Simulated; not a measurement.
System: Te₂Mo, space group P-6m2 (No. 187).

The given structure:
```
CELL_PARAMETERS angstrom
3.56023 0.00000 0.00000
-1.78012 3.08325 0.00000
0.00000 0.00000 17.52406
ATOMIC_POSITIONS crystal
Te 0.33333 0.66667 0.89786
Te 0.33333 0.66667 0.10214
Mo 0.00000 0.00000 0.00000
```

How it was computed, with an electronic-structure code: one atom of a crystal moved over a plane, all else fixed, by plane-wave density functional theory with PAW datasets, free energies less that of the undisturbed cell. Level: LDA, no spin polarisation.

```json
{"setting": "wave cutoff", "value": "420 eV"}
{"setting": "k mesh", "value": "12×12×2"}
{"setting": "occupations", "value": "Gaussian"}
{"setting": "smearing width", "value": "0.05 eV"}
{"setting": "k shift", "value": "(0, 0, 0) (mesh steps)"}
{"setting": "start", "value": "as given"}
{"setting": "moved atom", "value": "3"}
{"setting": "direction 1", "value": "(1, 0, 0) (Cartesian unit vector)"}
{"setting": "direction 2", "value": "(0, 0, 1) (Cartesian unit vector)"}
```

Predict the map of the energy change over displacement d2 and displacement d1. The grid: displacement d2 −0.2, −0.1, 0, 0.1, 0.2 Å; displacement d1 −0.2, −0.1, 0, 0.1, 0.2 Å.

At the origin the energy is lower than all eight neighbouring grid points, so a minimum lies at or close to the given structure. The energy change is least, 0.0000 eV/cell, at displacement d2 of 0 Å and displacement d1 of 0 Å, and largest, 0.6983 eV/cell, at displacement d2 of −0.2 Å and displacement d1 of −0.2 Å (and at equivalent points). Near the origin the softest direction lies along displacement d1; the curvature across the valley is 1.5 times that along it.

Energy change (eV/cell); rows displacement d1 (Å), columns displacement d2 (Å):
```
        -0.2    -0.1       0     0.1     0.2
-0.2  0.6983  0.3751  0.2673  0.3751  0.6983
-0.1  0.4835  0.1715  0.0674  0.1715  0.4835
   0  0.4112  0.1030  0.0000  0.1030  0.4112
 0.1  0.4835  0.1715  0.0674  0.1715  0.4835
 0.2  0.6983  0.3751  0.2673  0.3751  0.6983
```

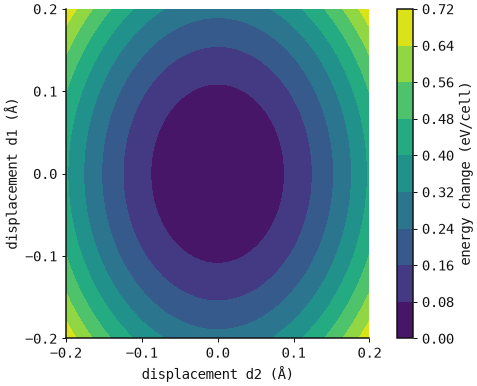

Limits of the calculation: reference crystal is not relaxed.

Timing: 9 of the runs behind this (LDA single point; inputs of 3 atoms) took 15 to 93 s of wall time each (median 64 s), on one thread of AMD EPYC 7R43 (Zen 3). Launch command: `dft run input.yaml --threads 1 --pin off --max-ram 2560MiB --backend cpu --events-out ev --progress --plain --runs-dir out`. The hosts were shared, so the times are rough. The program was a development build.
